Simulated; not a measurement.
Given this structure:

```yaml
crystal:
  lattice:
    - [3.54761, 0.00000, 0.00000]
    - [0.00000, 13.56069, 0.00000]
    - [0.00000, 0.00000, 3.57922]
  atoms:
    - { symbol: Ti, position: [0.50000, 0.60318, 0.75000] }
    - { symbol: Ti, position: [0.00000, 0.89682, 0.25000] }
    - { symbol: Si, position: [0.50000, 0.94085, 0.75000] }
    - { symbol: Si, position: [0.00000, 0.55915, 0.25000] }
    - { symbol: Si, position: [0.00000, 0.75017, 0.75000] }
    - { symbol: Si, position: [0.50000, 0.74983, 0.25000] }
    - { symbol: Ti, position: [0.00000, 0.10318, 0.75000] }
    - { symbol: Ti, position: [0.50000, 0.39682, 0.25000] }
    - { symbol: Si, position: [0.00000, 0.44085, 0.75000] }
    - { symbol: Si, position: [0.50000, 0.05915, 0.25000] }
    - { symbol: Si, position: [0.50000, 0.25017, 0.75000] }
    - { symbol: Si, position: [0.00000, 0.24983, 0.25000] }
```

What does this file describe?

Answer. It has the composition TiSi$_{2}$. The symmetry is that of Cmcm (No. 63), on a base-centred orthorhombic lattice. Content of the cell: 4 Ti, 8 Si (Z = 4). Within bonding distance, the neighbour counts come to Ti 10 and Si 8. Some metal-metal contacts may not be counted.

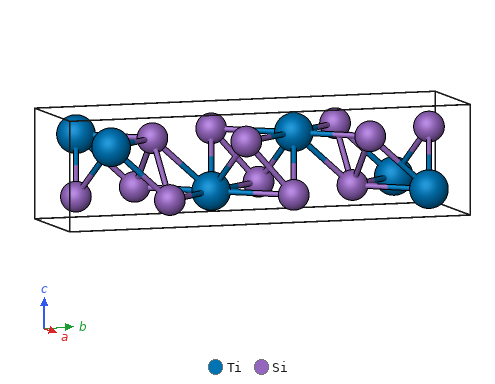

An orthographic ball-and-stick view of the structure, slightly off an axis. The conventional unit cell is drawn as a box. Colours: titanium blue, silicon purple.

It goes back to a structure listed in the Materials Project. Earlier steps of the study may have refined or changed the cell and positions. A calculation with the program used it as input.

Cost: the PBE single point behind this (6 atoms in its input) took 2.7 min of wall time on one thread of Arm Neoverse V1. The command was `dft run input.yaml --threads 1 --pin off --max-ram 2560MiB --backend cpu --events-out ev --progress --plain --runs-dir out`. The host was shared, so the time is rough. The program was a development build.
